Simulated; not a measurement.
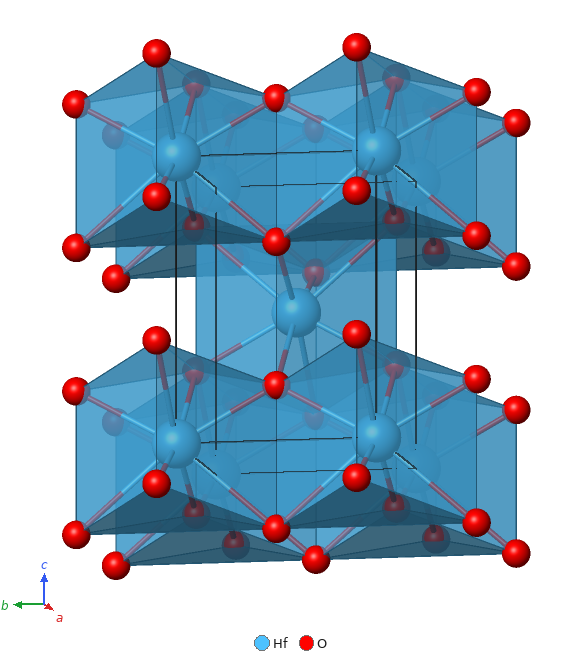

This polyhedral model is shown from a general direction. The parallelepiped is the conventional unit cell. Some neighbours outside the box are added.

A stick is drawn for Hf–O up to 2.59 Å (cut-off distances).

The composition is HfO₂.

### How many neighbours does Hf have, and of what kind?

Eight O in a distorted cubic arrangement. Some metal-metal contacts may not be counted.

### Describe the bonded network.

The bonds build a three-dimensional framework.

### Describe the polyhedral units and how they are joined.

The polyhedra are HfO8 cubes; they share edges.

Its origin is a structure listed in the Materials Project. The cell was then strained or its atoms displaced on purpose. It was the input of a calculation with the program.

At this level of theory the run's own cell isn't at rest (compressed, at 6 GPa), so its distances can differ from those at equilibrium, the more so the softer the solid.

Cost: the PBE single point behind this (6 atoms in its input) took 2.4 s of wall time on 2 threads of Intel Xeon Platinum 8488C (Sapphire Rapids), with a peak memory of 0.45 GiB. The host was shared, so the time is rough. The program was a development build.
